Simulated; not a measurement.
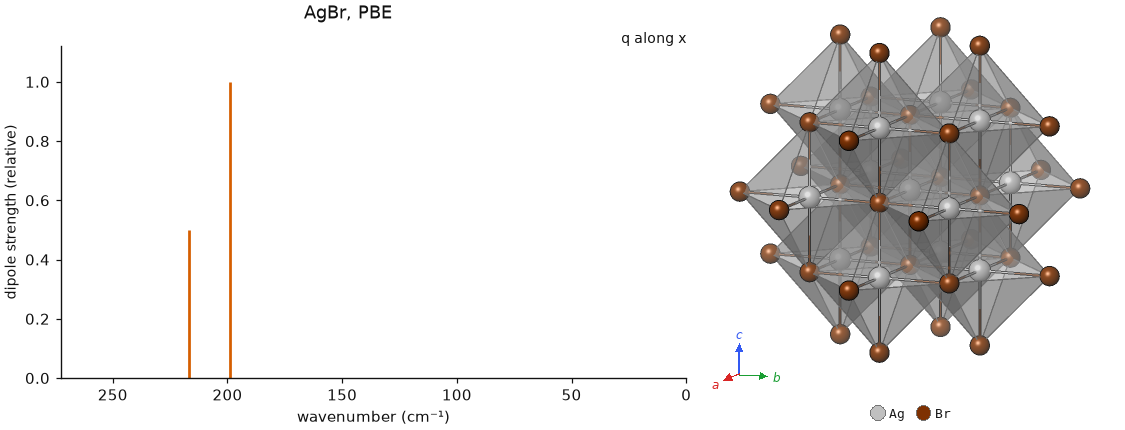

Method: optical phonons of an insulator on the approach to the zone centre along x, y and z with the field of polar modes, imaginary frequencies are negative, field response on a mesh refined by the program; plane waves with PAW datasets. Level: PBE, no spin polarisation.

- wave cutoff: 420 eV
- k mesh: 10×10×10
- occupations: fixed
- pressure: 40 GPa

The given structure:
```xyz
2
Lattice="0.0000 2.5754 2.5754 2.5754 0.0000 2.5754 2.5754 2.5754 0.0000" Properties=species:S:1:pos:R:3 pbc="T T T"
Ag    2.5754    2.5754    2.5754
Br    0.0000    0.0000    0.0000
```

Figure. Polar optical modes, transverse and longitudinal, approaching the zone centre along x for AgBr, space group Fm-3m (No. 225). The spectrum is scaled to its strongest line. The conventional cell is drawn beside the plot.

The transverse (TO, twofold) lines lie at 198.7 and the longitudinal (LO) ones at 216.7 cm⁻¹, the same along x, y and z by the cubic symmetry.

Keep in mind: gap may have closed between mesh points.

The PBE phonon run behind this took 2.6 min of wall time on one thread (processor not recorded). Launch command: `dft run input.yaml --threads 1 --pin off --max-ram 1228MiB --backend cpu --events-out ev --progress --plain --runs-dir out`. The program was a development build.
